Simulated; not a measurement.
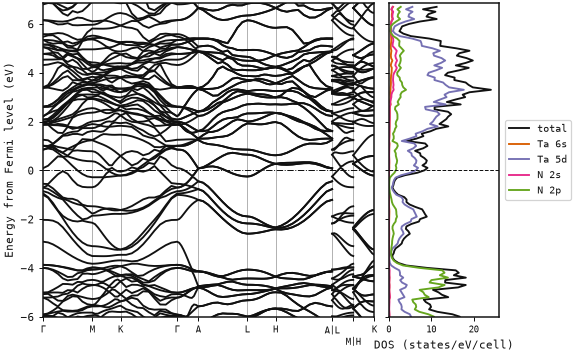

Band structure and density of states of Ta$_{5}$N$_{6}$, space group P6_3/mcm (No. 193), 22 atoms in the cell. Computed with an electronic-structure code: DFT r2SCAN, scalar-relativistic, plane waves, PAW, no spin polarisation, 12×12×4 k mesh, 500 eV cutoff. Energies are counted from the Fermi level. The partial curves are projected on Löwdin-orthogonalised atomic shells.

A metal: bands cross the Fermi level along this path. The last band that the electron count would fill rises to 0.29 eV above the Fermi level between H and A, leaving holes there, and the next band dips to 0.28 eV below it at M, holding electrons: an overlap of 0.58 eV. At M the nearest levels lie 0.28 eV below and 0.37 eV above the Fermi level. The density of states at the Fermi level isn't well fixed here: it changes fast, and within 0.3 eV it runs from 2 to 9.1 per eV and cell.

Spin-orbit coupling is left out, which matters for Ta.

The r2SCAN single point behind this (22 atoms in its input) took 2 min on 4 threads of Intel Xeon 6975P-C (Granite Rapids), with a peak memory of 4.5 GiB. The host was shared, so the time is rough. The program was a development build.
